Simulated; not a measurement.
System: NiO₂, space group C2/m, 6 atoms in the cell, NiO2 type.

```cif
data_structure
_symmetry_space_group_name_H-M 'P 1'
_symmetry_Int_Tables_number 1
_cell_length_a 2.8942
_cell_length_b 2.8942
_cell_length_c 9.1802
_cell_angle_alpha 108.276
_cell_angle_beta 108.276
_cell_angle_gamma 60.022
_cell_volume 62.09
loop_
_atom_site_label
_atom_site_type_symbol
_atom_site_fract_x
_atom_site_fract_y
_atom_site_fract_z
_atom_site_occupancy
Ni1 Ni 0.00000 0.00000 0.00000 1
O1 O 0.74051 0.74051 0.11131 1
O2 O 0.25949 0.25949 0.38869 1
Ni2 Ni 0.00000 0.00000 0.50000 1
O3 O 0.74051 0.74051 0.61131 1
O4 O 0.25949 0.25949 0.88869 1
```

Level of theory: DFT PBE+U, scalar-relativistic, plane waves, PAW, Ueff = 7.2 eV on Ni d, spin-polarised, 12×12×3 k mesh, 420 eV cutoff.

How will the Ni d shell be filled?

Counting eigenvalues over 0.6 as filled, Ni (atom A) has 8 filled d states (d⁸), 5 up and 3 down; the eigenvalues sum to 8.2; Ni (atom B) has 8 filled d states (d⁸), 3 up and 5 down; the eigenvalues sum to 8.2. The small eigenvalues come from mixing with neighbours' orbitals.

A lower state was found for this cell. Open shells can settle in several states, and this one need not be the lowest.

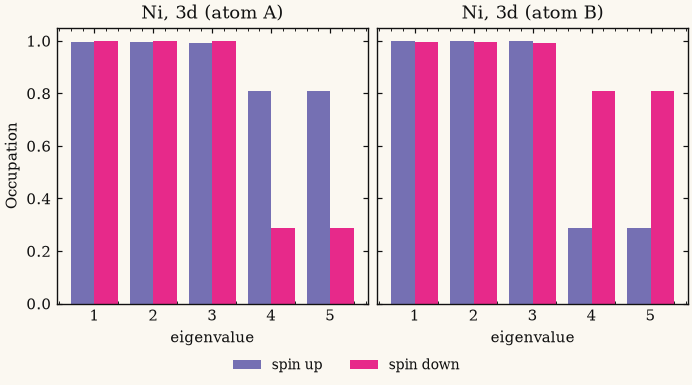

Eigenvalues of the local occupation matrix of the d shell, one panel for each unlike atom (Löwdin-orthogonalised atomic projectors).

Timing: the PBE+U single point behind this (6 atoms in its input) took 8.6 s (wall time) on 4 threads of AMD EPYC 7R43 (Zen 3), with a peak memory of 0.92 GiB. The command was `dft run input.yaml --threads 4 --pin off --max-ram 9216MiB --backend cpu --events-out ev --progress --plain --runs-dir out`. The host was shared, so the time is rough. The program was a development build.
